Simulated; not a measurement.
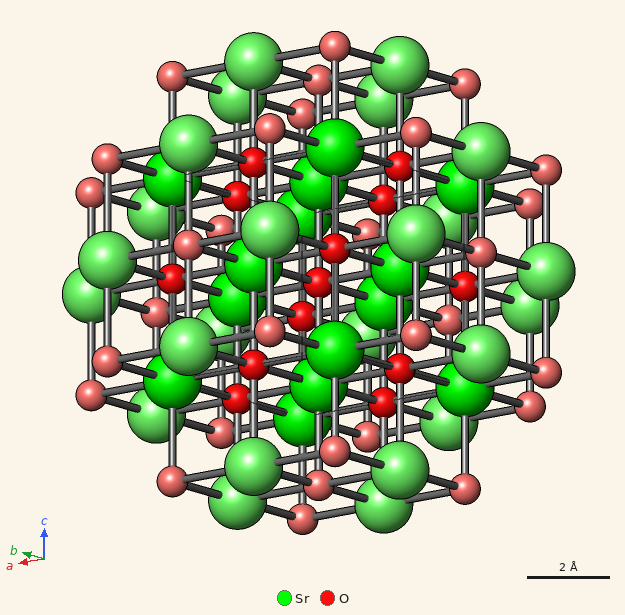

Ball-and-stick representation of a periodic structure, projected from a general direction. One conventional unit cell is framed, with atoms on its boundary repeated. Atoms just outside the outline that bond to atoms inside are added, in fainter colours. Cell: a = 5.122 Å, b = 5.122 Å, c = 5.122 Å, α = 90.00°, β = 90.00°, γ = 90.00°.

Characterise what is shown.

- Composition: SrO.
- Its lattice is face-centred cubic, its space group Fm-3m (No. 225).
- Among the common structure types it is rock salt (NaCl type).
- In the cell are 4 Sr, 4 O, which makes 4 formula units.
- The neighbours of Sr are six O in an octahedral arrangement at about 2.6 Å. O is coordinated by six Sr in an octahedral arrangement at about 2.6 Å.
- The bonds build a three-dimensional framework.

The initial geometry was a structure as deposited in the Crystallography Open Database. The cell was then strained or its atoms displaced on purpose. It was run through an electronic-structure code as a DFT input.

Timing: the run behind this (2 atoms in its input) took 1.2 s on one thread of Intel Xeon 6975P-C (Granite Rapids), with a peak memory of 0.33 GiB. The host was shared with other jobs. The program was a development build.
